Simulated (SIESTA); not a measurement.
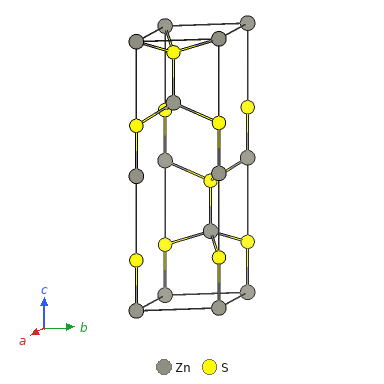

System: ZnS, space group P6_3mc (No. 186). The picture shows the conventional cell.

The given structure:
```xyz
8
Lattice="3.8227 0.0000 0.0000 -1.9114 3.3106 0.0000 0.0000 0.0000 12.5200" Properties=species:S:1:pos:R:3 pbc="T T T"
Zn    1.9114    1.1035    9.3900
Zn    0.0000    2.2070    3.1300
Zn    0.0000    0.0000    6.2600
Zn    0.0000    0.0000    0.0000
S     1.9114    1.1035   11.7375
S     0.0000    2.2070    5.4775
S     0.0000    0.0000    8.6075
S     0.0000    0.0000    2.3475
```

How it was computed, with SIESTA 5.4.2: DFT in numerical atomic orbitals with pseudopotentials, no spin polarisation; energies at scaled volumes of the given cell, shape and fractions fixed, counted from the fit's minimum, third-order Birch-Murnaghan fit. Level: PBE.

k mesh 6×6×2; occupations Fermi–Dirac; smearing width 0.05 eV; potentials PseudoDojo 0.4 standard, converted to PSML; program settings basis SZ, mesh cutoff 800 Ry.

What does the calculation give for the energy and pressure against volume? The volume takes the values 18.62, 19.01, 19.41, 19.81, 20.20, 20.60, 20.99 Å³/atom.

A third-order Birch–Murnaghan fit gives V0 = 20.81 Å³/atom, B0 = 78.1 GPa and B′ = 4.8. The energy is 69.52 meV/atom at volume 18.62 Å³/atom and 0.45 meV/atom at 20.99 Å³/atom; the lowest computed point is at volume 20.60 Å³/atom (0.45 meV/atom), in a single well. The pressure falls from 11.42 GPa at volume 18.62 Å³/atom to −0.76 GPa at 20.99 Å³/atom, and changes sign near 20.80 Å³/atom.

```csv
volume (Å³/atom),energy (meV/atom),pressure (GPa)
18.62,69.52,11.42
19.01,44.54,8.69
19.41,26.26,6.28
19.81,12.96,4.47
20.20,4.48,2.40
20.60,0.45,0.81
20.99,0.45,-0.76
```

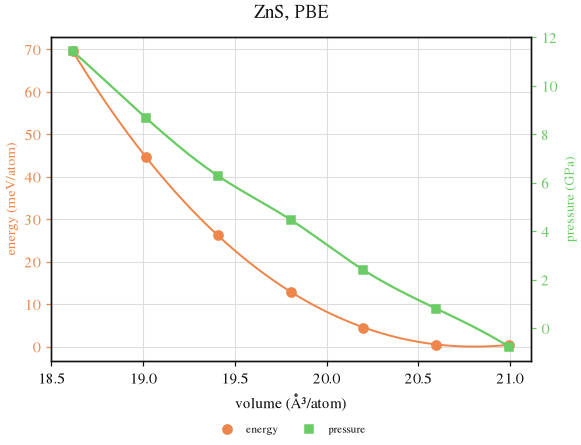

Keep in mind: basis lacks empty p and d shells; basis without polarisation orbitals; mulliken charges mean little with such far-reaching orbitals; short basis over semicore shells; valence orbitals made in semicore potential; the atomic fractions, and in a volume scan the shape, are frozen while scaling, which makes layered, chain and framework solids too stiff.

Timing: the PBE equation of state behind this (8 atoms in its input) needed 2 min on one thread of Arm Neoverse V2. The host was shared with other jobs, which can slow a run.
